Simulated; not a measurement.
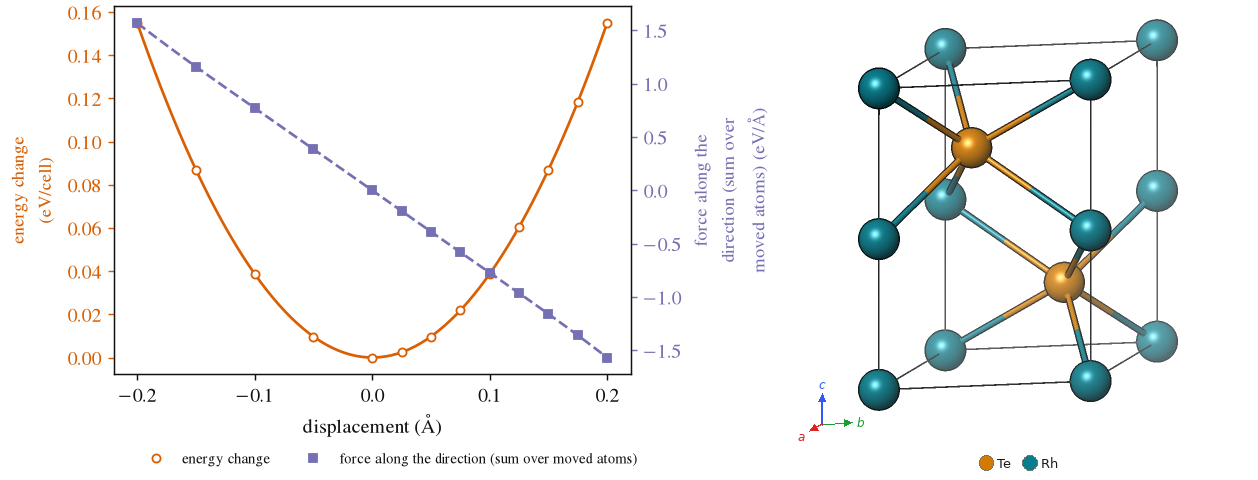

**Figure.** Energy change and force along the direction (sum over moved atoms) against displacement for TeRh, space group P6_3/mmc (No. 194). The cell is drawn beside the plot.

The points at displacement −0.15, −0.05, 0.1 and 0.2 follow from computed ones by symmetry.

The energy rises on both sides of the starting structure, which is therefore the lowest of these points. The energy change is 0.1549 eV/cell at displacement −0.200 Å and 0.1549 eV/cell at 0.200 Å; the lowest computed point is at displacement 0.000 Å (0.0000 eV/cell), in a single well. The force along the direction (sum over moved atoms) falls from 1.57 eV/Å at displacement −0.200 Å to −1.57 eV/Å at 0.200 Å, and changes sign near 0.000 Å. The harmonic force constant k (E = k x²/2 near the start) is 7.77 eV/Å².

Method: all atoms of one element of a crystal moved along a line, all else fixed, by plane-wave density functional theory with PAW datasets, free energies less that of the undisturbed cell; scalar-relativistic. Level: r2SCAN, no spin polarisation.

wave cutoff 500 eV; k mesh 12×12×8; occupations Gaussian; smearing width 0.15 eV; k shift (0, 0, 0) (mesh steps); start as given; moved element Te; direction (0, 0, 1) (Cartesian unit vector).

Starting cell:
```
CELL_PARAMETERS angstrom
3.99000 0.00000 0.00000
-1.99500 3.45544 0.00000
0.00000 0.00000 5.66000
ATOMIC_POSITIONS crystal
Te 0.33333 0.66667 0.25000
Te 0.66667 0.33333 0.75000
Rh 0.00000 0.00000 0.00000
Rh 0.00000 0.00000 0.50000
```

Caveats: reference crystal is not relaxed.

Timing: 9 of the runs behind this (r2SCAN single point; inputs of 4 atoms) took 45 s to 1.7 min of wall time each (median 76 s), on one thread of Arm Neoverse V1. Launch command: `dft run input.yaml --threads 1 --pin off --max-ram 2560MiB --backend cpu --events-out ev --progress --plain --runs-dir out`. The hosts were shared, so the times are rough. The program was a development build.
